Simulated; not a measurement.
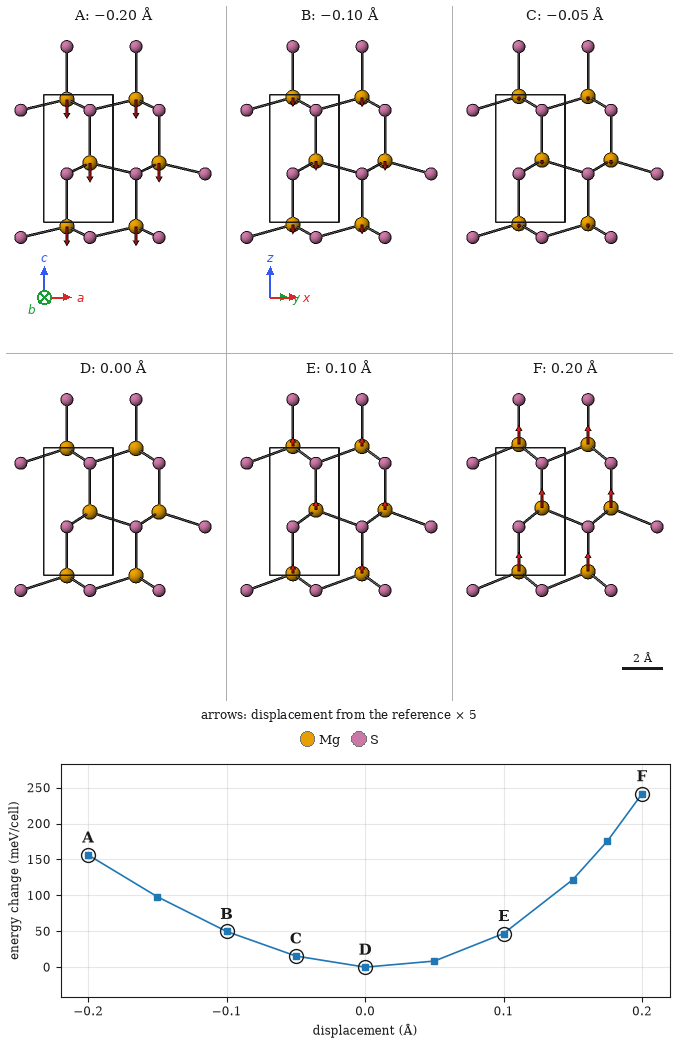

A crystal of MgS (P6_3mc): the whole Mg sublattice is shifted rigidly, along Cartesian [0 0 1], all else fixed. The lettered frames are marked on the plot. The picture is a ball-and-stick view of the cell of the calculation, repeated 2 × 1 × 1 with one cell outlined, seen along the b axis. Red arrows: displacements from the reference.

Theory: DFT PBEsol, scalar-relativistic, plane waves, PAW. Set-up: plane-wave cutoff 420 eV; k-point mesh 6 × 6 × 4; occupations gaussian; smearing width 0.05 eV; no spin polarisation. Energies (free energies at the smearing named) are counted from the cell as listed in its source, which wasn't relaxed.

Read off the main features of the energy profile.

Of the computed points the lowest is at the displacement 0.00 Å, 0.0 meV/cell. The end points stand at 156.3 meV/cell (−0.20 Å) and 241.6 meV/cell (0.20 Å). A fit over the points gives a curvature at zero of about 9.7 eV/Å² per cell. The well is lopsided: at ±0.200 Å the energy is 1.5 times higher on the positive side. At the highest point the shortest interatomic distance is 2.27 Å, against 2.45 Å in the reference. The distortion keeps the space group P6_3mc.

Timing: 10 of the runs behind this (PBEsol single point; inputs of 4 atoms) needed 3.9 to 4.3 s of wall time each (median 4 s), on one thread (processor not recorded). Launch command: `dft run input.yaml --threads 1 --pin off --max-ram 1228MiB --backend cpu --events-out ev --progress --plain --runs-dir out`. The program was a development build.
